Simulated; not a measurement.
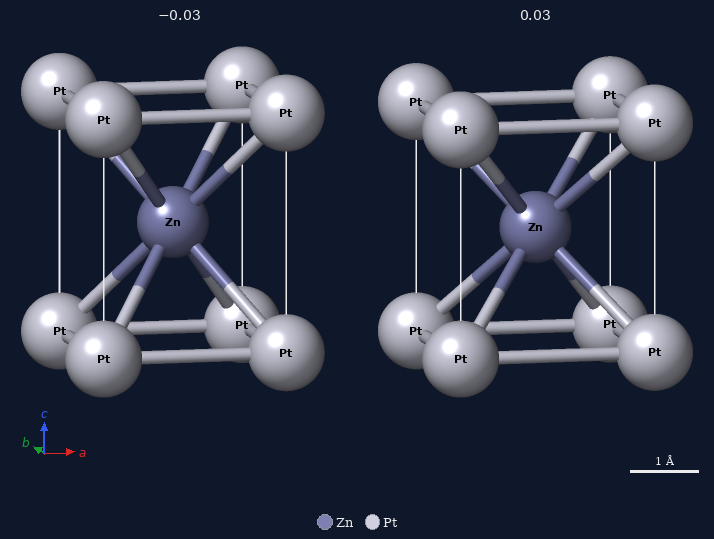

A crystal of ZnPt (set up in P4/mmm), under uniaxial strain along a (b, c relaxed, atoms fixed by symmetry), with energies (extrapolated to zero smearing) counted from the relaxed crystal, which is the row at zero. The picture shows the first and the last member. Style: ball-and-stick. Shown: the cell of the calculation, slightly off an axis.

Computed with an electronic-structure code: DFT PBE, scalar-relativistic, plane waves, PAW. Set-up: plane-wave cutoff 420 eV; k-point mesh 14 × 14 × 12; occupations gaussian; smearing width 0.1 eV; no spin polarisation; force threshold 0.008 eV/Å.

```csv
strain,energy (meV/atom),a (Å),b (Å),c (Å)
−0.03,9.16,2.791,2.871,3.606
−0.02,?,?,?,?
−0.01,0.95,2.849,2.876,3.551
0.0,0.00,2.877,2.877,3.525
0.01,0.86,2.906,2.878,3.500
0.02,3.23,2.935,2.879,3.475
0.03,6.94,2.964,2.880,3.451
```

Q: Estimate the missing row from the others, and compare with the calculation.

A: A parabola through three neighbouring rows (−0.03, −0.01, 0.0) gives, with Lagrange weights, (0.3333)(9.16) + (1.0000)(0.95) + (−0.3333)(0.00) = 4.00 meV/atom. The calculation gives 3.96 meV/atom (a = 2.820 Å, b = 2.874 Å, c = 3.577 Å). The estimate is 0.04 meV/atom too high. From the first member to the last: Zn–Zn 2.791 → 2.964 Å, Pt–Pt 2.791 → 2.964 Å, Pt–Pt 2.871 → 2.880 Å.

The whole series:

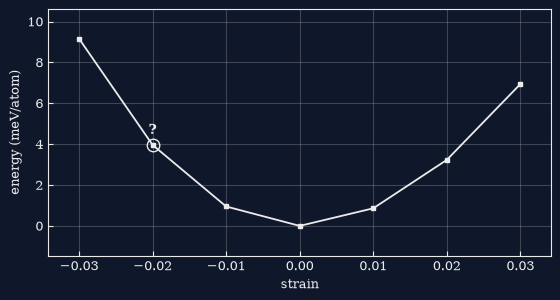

Wall time of the runs with 2 atoms in the input, where recorded: PBE single point, 6.2 s; PBE cell relaxation (6 runs), 98 s to 2.5 min each. They ran on one thread (processor not recorded). Each time covers all that its run computed. The program was a development build.
